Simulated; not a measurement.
## Electronic structure of ZnSi31 (cell charge −1, with a compensating background) (cell with a defect) in real space

Input file:

```
crystal:
  lattice:
    - [-5.401942276, -5.401942276, 5.401942276]
    - [5.401942276, -5.401942276, -5.401942276]
    - [5.401942276, 5.401942276, 5.401942276]
  atoms:
    - { symbol: Zn, position: [0.2544863074, 0.7546301685, 0.7544761968], spin: 0.2 }
    - { symbol: Si, position: [0.0011012587, 0.7513566487, -0.0019600097] }
    - { symbol: Si, position: [0.5015196571, 0.4986448297, 0.7510145405] }
    - { symbol: Si, position: [0.2514156137, 0.500326184, 0.0002067165] }
    - { symbol: Si, position: [-0.0009661434, 0.5001422624, 0.247047389] }
    - { symbol: Si, position: [0.7502601026, 0.7508051779, 0.2504250197] }
    - { symbol: Si, position: [0.4973482889, 0.7502568963, 0.5007073659] }
    - { symbol: Si, position: [-0.0024682387, 0.0014435993, 0.7498349642] }
    - { symbol: Si, position: [0.7502700187, 0.2508050277, 0.750423703] }
    - { symbol: Si, position: [0.4994386142, 0.2475788407, 0.000154971] }
    - { symbol: Si, position: [0.2502803892, 0.2508029574, 0.2504279508] }
    - { symbol: Si, position: [0.0032224112, 0.2540102625, 0.5028176966] }
    - { symbol: Si, position: [0.7500147238, 0.502156141, 0.5006262935] }
    - { symbol: Si, position: [0.7505328041, 0.0012545086, 0.0020335575] }
    - { symbol: Si, position: [0.5030007002, 0.0029470834, 0.2538152062] }
    - { symbol: Si, position: [0.2491379515, -0.0005570335, 0.4988301718] }
    - { symbol: Si, position: [0.2442729234, 0.7486944915, 0.4959620289], spin: 0.2 }
    - { symbol: Si, position: [-0.0043612757, 0.7490285013, 0.7424786975], spin: 0.2 }
    - { symbol: Si, position: [0.4990681014, 0.5006431581, 0.5005808354] }
    - { symbol: Si, position: [0.2567069022, 0.5044846223, 0.7541806244], spin: 0.2 }
    - { symbol: Si, position: [0.0004916485, 0.5008513345, -0.0022586405] }
    - { symbol: Si, position: [0.7507910586, 0.7506415066, 0.0004827881] }
    - { symbol: Si, position: [0.5004612584, 0.7509443049, 0.2510842593] }
    - { symbol: Si, position: [7.07734e-05, 0.0012535602, 0.5003699942] }
    - { symbol: Si, position: [0.7530198564, 0.2537135383, 0.5031153262] }
    - { symbol: Si, position: [0.5000631058, 0.2478982679, 0.7502689068] }
    - { symbol: Si, position: [0.2499500542, 0.2494336728, 0.0002695282] }
    - { symbol: Si, position: [0.0014874959, 0.2521545944, 0.2514762388] }
    - { symbol: Si, position: [0.7497564278, 0.5003471873, 0.2497554715] }
    - { symbol: Si, position: [0.7475462853, 0.0007677418, 0.7506000268] }
    - { symbol: Si, position: [0.5028865335, 0.0048352405, 0.0091308693], spin: 0.2 }
    - { symbol: Si, position: [0.2505801171, 0.0009630483, 0.2493866617] }
  host:
    lattice:
      - [0.0, 2.700971138, 2.700971138]
      - [2.700971138, 0.0, 2.700971138]
      - [2.700971138, 2.700971138, 0.0]
    atoms:
      - { symbol: Si, position: [0.75, 0.75, 0.75] }
      - { symbol: Si, position: [0.5, 0.5, 0.5] }
total_charge: -1
basis:
  ecutwfc: 420
  xc_grid: 2
kpoints:
  mp_grid: { grid: [3, 3, 3], shift: [0.0, 0.0, 0.0] }
hamiltonian:
  xc: lda
scf:
  occupations: { method: gaussian, width: 0.02 }
output:
  forces: true
  stress: false
  eigenvalues: true
  populations: true
  charged_corrections:
    defect_position: [0.25, 0.75, 0.75]
    epsilon: [[13.2637, 0.0, 0.0], [0.0, 13.2637, 0.0], [0.0, 0.0, 13.2637]]
  write_density: true
  write_potential: true
  elf: true
  volumetric_format: npy
magnetization:
  spin_polarized: true
relax:
  adjacent_minimum: "off"
  f_tol: 0.025
  max_steps: 45
```

Command:

```sh
dft run input.yaml --threads 4 --pin off --max-ram 8192MiB --backend cpu --events-out ev --progress --plain --runs-dir out
```

The fields are those of the relaxed geometry.

The program warned that a starting moment wasn't kept; spin-polarised, but the moments vanished.

Method: DFT LDA, scalar-relativistic, plane waves, PAW.

The density is the valence pseudo-density of a PAW calculation; it isn't the true density close to the nuclei.

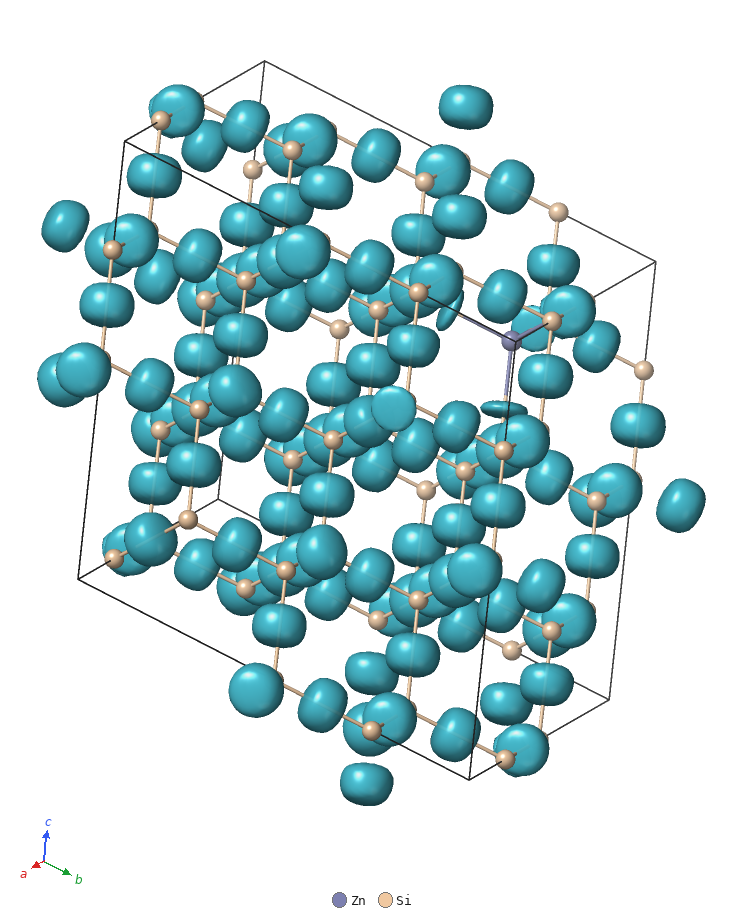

Figure 1. Isosurface of the electron localisation function at 0.85 (cyan), seen slightly off an axis. Core shells and regions of very low density are left out. Sticks mark near contacts.

> What do the ELF domains correspond to?

The ELF exceeds this value in 60 regions between bonded Si–Si atoms and four lobes of the valence shell of Si pointing towards Zn (polar bonds), counted in one cell of 32 atoms. Regions shared between cells count once. Along the contacts the grid gives the following. Zn–Si (2.32 Å): the ELF peaks at about 0.90 in the valence shell of Si, 0.8 Å from its nucleus, and is about 0.65 at the midpoint. Si–Si (2.33 Å): the ELF peaks at about 0.95 between the atoms.

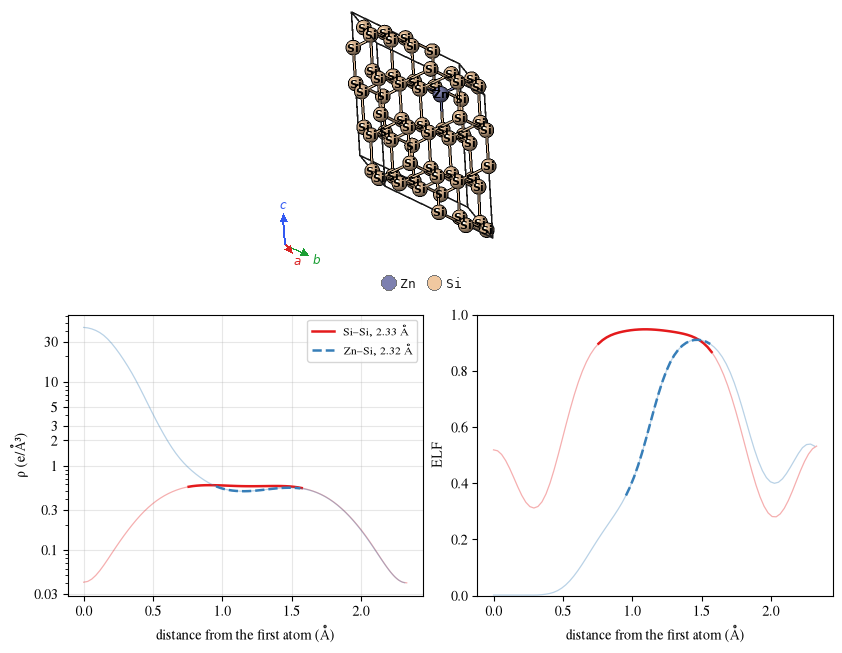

Figure 2. Valence charge density (pseudo) and electron localisation function along straight lines between neighbouring atoms. Thin, pale parts lie inside the atomic spheres. The structure is drawn too.

> Compare the contacts.

Si–Si (2.33 Å): ρ is about 0.57 e/Å³ halfway; the ELF peaks at about 0.95 between the atoms.
Zn–Si (2.32 Å): the density is about 0.5 e/Å³ at the midpoint; the ELF peaks at about 0.90 in the valence shell of Si, 0.8 Å from its nucleus, and is about 0.65 at the midpoint.

> Metal or insulator at this level of theory?

It has no gap at the Fermi level in this calculation.

Run time: the LDA relaxation behind this (32 atoms in its input) took 6.8 min (wall time) on 4 threads of Intel Xeon at 2.1 GHz (Emerald Rapids), with a peak memory of 2.4 GiB. The machine was shared, so the time is rough. The program was a development build.
